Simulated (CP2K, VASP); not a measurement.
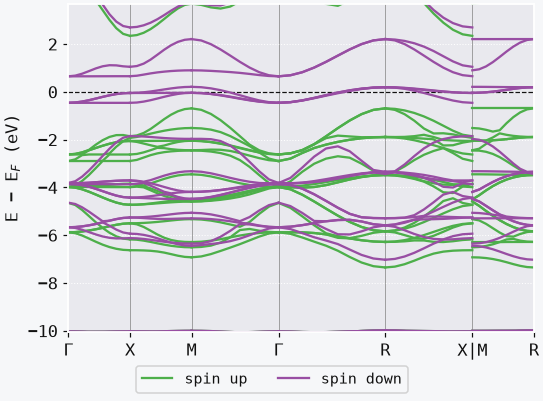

Band structure. Energies are counted from the Fermi level.

> Which system does the plot belong to?
A. cubic perovskite-type TlCoF3, space group Pm-3m, 5 atoms in the cell (cubic a = 4.200 Å); PBEsol
B. wurtzite AgI, space group P6_3mc (No. 186), 4 atoms in the cell (a = 4.590 Å, c = 7.520 Å (hexagonal axes)); r2SCAN
C. zincblende CdTe, space group F-43m, 2 atoms in the primitive cell (cubic a = 6.622 Å); r2SCAN

A. A half-metal: spin-down bands cross the Fermi level, while the spin-up bands leave a gap of 3.03 eV along the path around it. The cell's moment is 3.0 μB, a whole number as a half-metal requires. At R the nearest levels lie 0.69 eV below and 0.19 eV above the Fermi level. A simple cubic lattice: the path Γ–X–M–Γ–R–X|M–R runs through the special points of its Brillouin zone.

Level of theory: PBEsol, VASP PAW PBE potentials, release 64 (Tl_d, Co, F), collinear spin, ferromagnetic start, no spin-orbit coupling, 6×6×6 k mesh, 520 eV cutoff, Fermi-Dirac smearing of 0.05 eV; code VASP 6.6.1.

The run ends ferromagnetic, with 3.00 μB a cell. The PAW data sets were made with another functional. A cell with one magnetic atom can't hold antiferromagnetic order, which such compounds often take. Semilocal functionals often make such compounds metallic where correlation or magnetic order opens a gap, which also shifts bond lengths. Spin-orbit coupling is left out, which matters for Tl. The cell is at −6 GPa in this functional. The cell comes from a database of computed structures, and whether it is the stable form of this composition wasn't checked. Bands are joined in order of energy, so crossings between the computed points show as kinks or gaps.

Wall times: r2SCAN band structure in CP2K (4 atoms), 27 s on 4 MPI ranks of Arm Neoverse V2. The hosts were shared with other jobs, which can slow a run.
